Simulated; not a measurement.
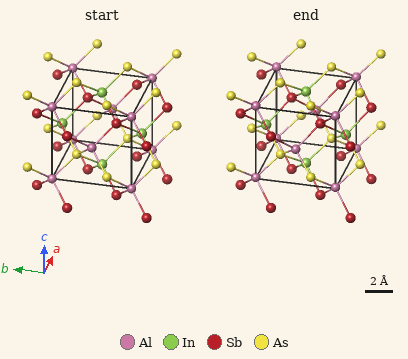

The structure of a crystal of AlInSbAs (set up in P222_1) before (left) and after (right) a relaxation, at one scale.

The picture is a ball-and-stick view of the cell of the calculation, seen from a free direction.

Case: 2 of 4 Sb sites taken by As, cell and atoms relaxed.

Method: DFT r2SCAN, scalar-relativistic, plane waves, PAW.

The input:
```yaml
crystal:
  lattice:
    - [0.0, 0.0, 6.1239666626]
    - [-4.3296156383, 4.3296156383, 0.0]
    - [-4.3296156383, -4.3296156383, 0.0]
  atoms:
    - { symbol: Al, position: [0.0, 0.5, 0.5] }
    - { symbol: Al, position: [0.0, 1.0, 1.0] }
    - { symbol: In, position: [0.5, 0.5, 0.0] }
    - { symbol: In, position: [0.5, 0.0, 0.5] }
    - { symbol: Sb, position: [0.2308120331, 0.25, 0.75] }
    - { symbol: As, position: [0.2308120331, 0.75, 0.25] }
    - { symbol: As, position: [0.7691879669, 0.25, 0.25] }
    - { symbol: Sb, position: [0.7691879669, 0.75, 0.75] }
basis:
  ecutwfc: 500
kpoints:
  mp_grid: { grid: [6, 6, 6] }
hamiltonian:
  xc: r2scan
scf:
  occupations: { method: gaussian, width: 0.02 }
output:
  forces: true
  stress: true
  eigenvalues: true
relax:
  adjacent_minimum: "off"
  f_tol: 0.015
  max_steps: 60
  cell: { stress_tol: 0.15 }
```

Run as
```bash
dft run input.yaml --threads 1 --pin off --max-ram 2560MiB --backend cpu --events-out ev --progress --plain --runs-dir out
```

> What changed between the two?

The run was cut off at its time limit before it had confirmed the relaxation, so the last structure need not be the relaxed one. Over 2 geometry steps the energy falls by 35.5 meV per atom. The largest force component goes from 1 to 0.11 eV/Å. The pressure goes from 0.59 to −0.21 GPa. The largest moves relative to the cell, 0.11 Å, are those of Al1 and Al2. Al2 goes along +c. Largest moves by element: Al 0.11 Å, In 0.11 Å. Sb and As stay in place. Cell: a 6.124 → 6.156 Å (+0.5 %), b 6.123 → 6.142 Å (+0.3 %), c 6.123 → 6.099 Å (−0.4 %). Volume +0.5 %. Near-neighbour distances that change, for instance: Al1–Sb5 2.585 → 2.658 Å, In3–Sb5 2.721 → 2.786 Å, Al1–As6 2.585 → 2.526 Å, In3–As6 2.721 → 2.666 Å. Among the angles between lasting bonds that change: As6–Al1–As7 107.4° → 111.9°, Al1–As6–In4 109.3° → 113.7°, As6–In3–As7 111.5° → 115.8°. The space group stays P222_1 (No. 17).

Run time: the r2SCAN cell relaxation behind this (8 atoms in its input) was stopped at its time limit after 15 min of wall time on one thread of Intel Xeon at 2.5 GHz (Skylake/Cascade Lake), with a peak memory of 1.3 GiB. The host was shared with other jobs. The program was a development build.
